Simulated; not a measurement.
The calculation's input:

```
crystal:
  lattice:
    - [-3.1713456453, 3.1713456453, 0.0]
    - [-3.1713456453, 0.0, 3.1713456453]
    - [6.3426912906, 6.3426912906, 6.3426912906]
  atoms:
    - { symbol: Ti, position: [0.3333333333, 0.3333333333, 0.3333333333] }
    - { symbol: Ti, position: [0.6666666667, 0.6666666667, 0.1666666667] }
    - { symbol: Ti, position: [0.0, 0.0, 0.5] }
    - { symbol: Ti, position: [0.3333333333, 0.3333333333, 0.8333333333] }
    - { symbol: Ti, position: [0.6666666667, 0.6666666667, 0.6666666667] }
    - { symbol: Ti, position: [0.0, 1.0, 0.0] }
    - { symbol: Al, position: [0.6666666667, 0.6666666667, 0.4166666667] }
    - { symbol: Al, position: [0.0, 0.0, 0.25] }
    - { symbol: Al, position: [0.3333333333, 0.3333333333, 0.5833333333] }
    - { symbol: Al, position: [0.6666666667, 0.6666666667, 0.9166666667] }
    - { symbol: Al, position: [1.0, 1.0, 0.75] }
    - { symbol: Al, position: [0.3333333333, 0.3333333333, 0.0833333333] }
basis:
  ecutwfc: 500
kpoints:
  mp_grid: { grid: [15, 15, 6] }
hamiltonian:
  xc: r2scan
scf:
  occupations: { method: gaussian, width: 0.15 }
output:
  forces: true
  stress: true
  eigenvalues: true
  write_density: true
  write_potential: true
  elf: true
  volumetric_format: npy
```

Run with:

```sh
dft run input.yaml --threads 2 --pin off --max-ram 5120MiB --backend cpu --events-out ev --progress --plain --runs-dir out
```

Space group Pm-3m; a cell that goes back to a database of computed crystals (as listed there, or changed since), not necessarily the ambient phase; computed without spin polarisation.

Theory: DFT r2SCAN, scalar-relativistic, plane waves, PAW.

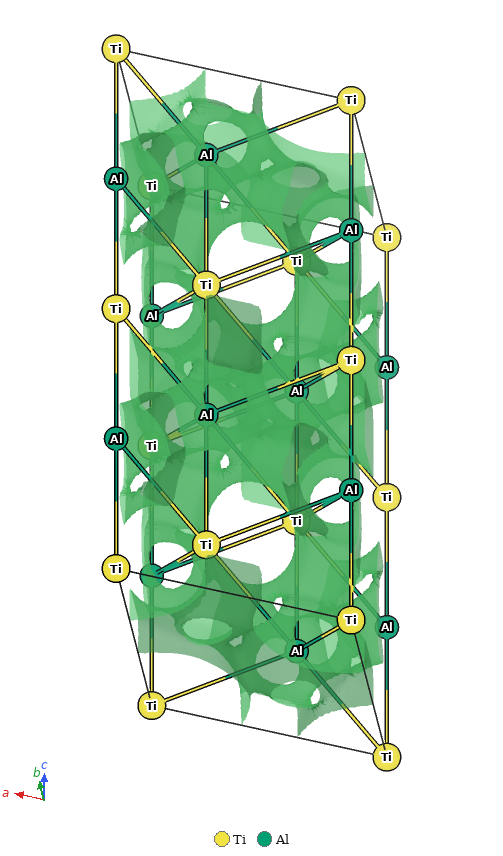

TiAl. Isosurface of the electron localisation function at 0.6 (green), seen at an oblique angle. Core shells and regions of very low density are left out. Sticks mark near contacts.

In a PAW calculation such maps are meaningful between the atoms, not at the nuclei.

What do the ELF domains correspond to?

The surface consists of one network that runs through the whole crystal, counted in one cell of 12 atoms. Any copies at cell faces, edges or corners count once. Profiles from the grid: Ti–Al (2.75 Å): the ELF is about 0.25 at the midpoint (no shared electron pair shows on this line).

Does the calculation give a band gap?

It is gapless in this calculation (a metal or semimetal).

Run time: the r2SCAN single point behind this (12 atoms in its input) took 95 s of wall time on 2 threads of Intel Xeon Platinum 8259CL (Skylake/Cascade Lake), with a peak memory of 1.8 GiB. The host was shared, and the program was a development build.
